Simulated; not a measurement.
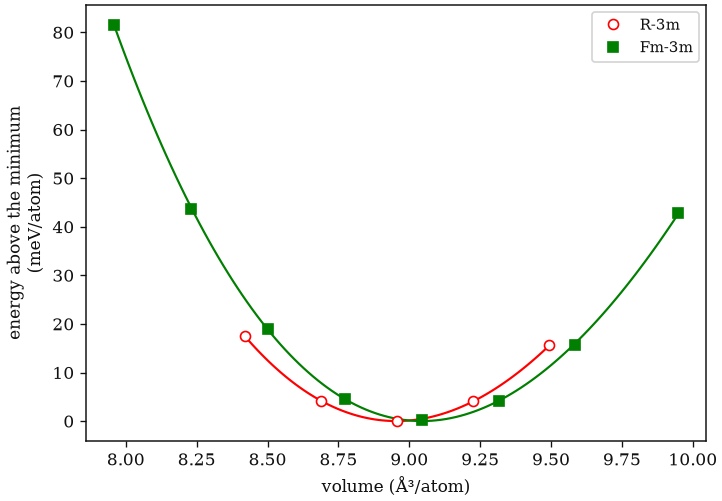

The plot gives the computed energy above the minimum against volume, with one curve for each structure, for CoO. Each energy curve has its own zero, so the curves don't rank the structures.

Computed with an electronic-structure code: third-order Birch-Murnaghan fit to density functional energies at scaled volumes of the given relaxed cell, shape and atoms relaxed at each volume; energies count from the fitted minimum; plane waves with PAW datasets, Γ-centred k mesh. Level: PBEsol, collinear spin.

wave cutoff 420 eV; k mesh 18×18×18; occupations Gaussian; smearing width 0.1 eV.

Order the curves by fitted equilibrium volume, smallest first.

Answer. R-3m 8.954, Fm-3m 9.044 Å³/atom.

Order the curves by fitted bulk modulus, smallest first.

Answer. R-3m 164, Fm-3m 171 GPa.

Keep in mind: another magnetic order may lie lower.

The computed values:

R-3m:
```json
{"volume (Å³/atom)": "8.420", "energy above the minimum (meV/atom)": "17.5"}
{"volume (Å³/atom)": "8.688", "energy above the minimum (meV/atom)": "4.2"}
{"volume (Å³/atom)": "8.957", "energy above the minimum (meV/atom)": "0.0"}
{"volume (Å³/atom)": "9.226", "energy above the minimum (meV/atom)": "4.1"}
{"volume (Å³/atom)": "9.494", "energy above the minimum (meV/atom)": "15.6"}
```

Fm-3m:
```json
{"volume (Å³/atom)": "7.959", "energy above the minimum (meV/atom)": "81.6"}
{"volume (Å³/atom)": "8.230", "energy above the minimum (meV/atom)": "43.6"}
{"volume (Å³/atom)": "8.501", "energy above the minimum (meV/atom)": "19.0"}
{"volume (Å³/atom)": "8.773", "energy above the minimum (meV/atom)": "4.6"}
{"volume (Å³/atom)": "9.044", "energy above the minimum (meV/atom)": "0.2"}
{"volume (Å³/atom)": "9.315", "energy above the minimum (meV/atom)": "4.2"}
{"volume (Å³/atom)": "9.586", "energy above the minimum (meV/atom)": "15.7"}
{"volume (Å³/atom)": "9.948", "energy above the minimum (meV/atom)": "42.8"}
```

Wall-clock times with 2 atoms in the input, where recorded: PBEsol single point (7 runs), 6 to 7 s each on one thread; PBEsol cell relaxation (2 runs), 17 s to 2.5 min each on 1 to 2 threads; PBEsol fixed-volume relaxation (4 runs), 2 to 3.2 min each on one thread. They ran on various Arm Neoverse and Intel Xeon processors. Launch command of the longest: `dft run input.yaml --threads 1 --pin off --max-ram 2560MiB --backend cpu --events-out ev --progress --plain --runs-dir out`. This isn't a like-for-like benchmark. The hosts were shared, so the times are rough. The program was a development build.
